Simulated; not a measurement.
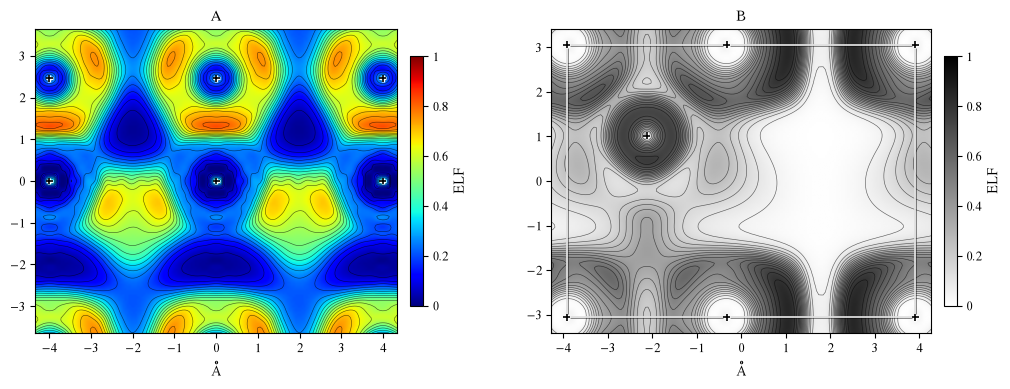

The electron localisation function of 2 systems, each on a plane through atoms (crosses mark nuclei in the plane).

The calculation used DFT, PBE0, plane waves, PAW.

System 1: GaAs, the (010) plane of the conventional cell. Space group P6₃mc; a cell that goes back to a database of computed crystals (as listed there, or changed since), not necessarily the ambient phase; started from the database structure prototype, which need not be the ambient phase.

```
Ga As
1.0
     3.99491    0.00000    0.00000
    -1.99745    3.45969    0.00000
     0.00000    0.00000    6.58303
Ga As
2 2
Direct
  0.33333 0.66667 0.00005
  0.66667 0.33333 0.50005
  0.33333 0.66667 0.37395
  0.66667 0.33333 0.87395
```

System 2: Te₂Mo, the (110) plane of the conventional cell. Space group P-6m2; a cell that goes back to a database of computed crystals (as listed there, or changed since), not necessarily the ambient phase; started from the database structure prototype, which need not be the ambient phase; not relaxed (largest force 0.3 eV/Å); computed without spin polarisation.

```cif
data_structure
_symmetry_space_group_name_H-M 'P 1'
_symmetry_Int_Tables_number 1
_cell_length_a 3.5371
_cell_length_b 3.5371
_cell_length_c 7.8269
_cell_angle_alpha 90.000
_cell_angle_beta 90.000
_cell_angle_gamma 120.000
_cell_volume 84.80
loop_
_atom_site_label
_atom_site_type_symbol
_atom_site_fract_x
_atom_site_fract_y
_atom_site_fract_z
_atom_site_occupancy
Te1 Te 0.33333 0.66667 0.77052 1
Te2 Te 0.33333 0.66667 0.22948 1
Mo1 Mo 0.00000 0.00000 0.00000 1
```

**Match each panel to its system.**

Panel A is system 1, GaAs: the plane holds Ga and As. Ga–As (2.46 Å): the ELF peaks at about 0.85 between the atoms: localised, covalent bonding. Panel B is system 2, Te₂Mo: the plane holds Te and Mo. Te–Mo (2.72 Å): the ELF is about 0.60 at the midpoint.

Of two timed runs behind this (PBE0 single point; inputs of 3 to 4 atoms), the shorter took 71 s of wall time and the longer 5.8 min, on 2 threads of Arm Neoverse N1 or Arm Neoverse V1. Launch command: `dft run input.yaml --threads 2 --pin off --max-ram 2211MiB --backend cpu --events-out ev --progress --plain --runs-dir out`. The hosts were shared, so the times are rough. The program was a development build.
